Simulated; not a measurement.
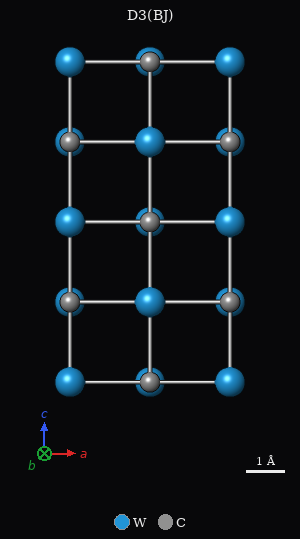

A crystal of WC (set up in Fm-3m), relaxed (cell and atoms) with several dispersion corrections. The picture shows the result with D3(BJ). A ball-and-stick model of the conventional cell (4 times the calculation's cell), repeated 1 × 1 × 2 with one cell outlined, seen along the b axis. Lengths and directions refer to the drawn axes.

Computed with an electronic-structure code: PBEsol, built-in PAW. Set-up: plane-wave cutoff 420 eV; k-point mesh 10 × 10 × 10; occupations fermi-dirac; smearing width 0.05 eV; no spin polarisation; cell and atoms relaxed; force threshold 0.01 eV/Å.

```
dispersion correction  volume (Å³/atom)  a (Å)
               D3(BJ)            10.067  4.318
           D3(BJ)-ATM            10.107  4.324
                   D4                 ?      ?
                 none            10.252  4.345
```

> Fill in the missing row.

With D4 the volume falls between D3(BJ)-ATM (10.107) and none (10.252). The calculation gives 10.146 Å³/atom (a = 4.330 Å). In order of volume: D3(BJ) < D3(BJ)-ATM < D4 < none; the spread is 1.8 %.

Timing: 4 timed runs behind this (inputs of 2 atoms) took 2.7 to 3.6 s of wall time each, on 2 threads of Intel Xeon 6975P-C (Granite Rapids). For example: PBEsol cell relaxation, 2.7 s; PBEsol+D4 cell relaxation, 3.5 s. This isn't a like-for-like benchmark. The hosts were shared, so the times are rough. The program was a development build.
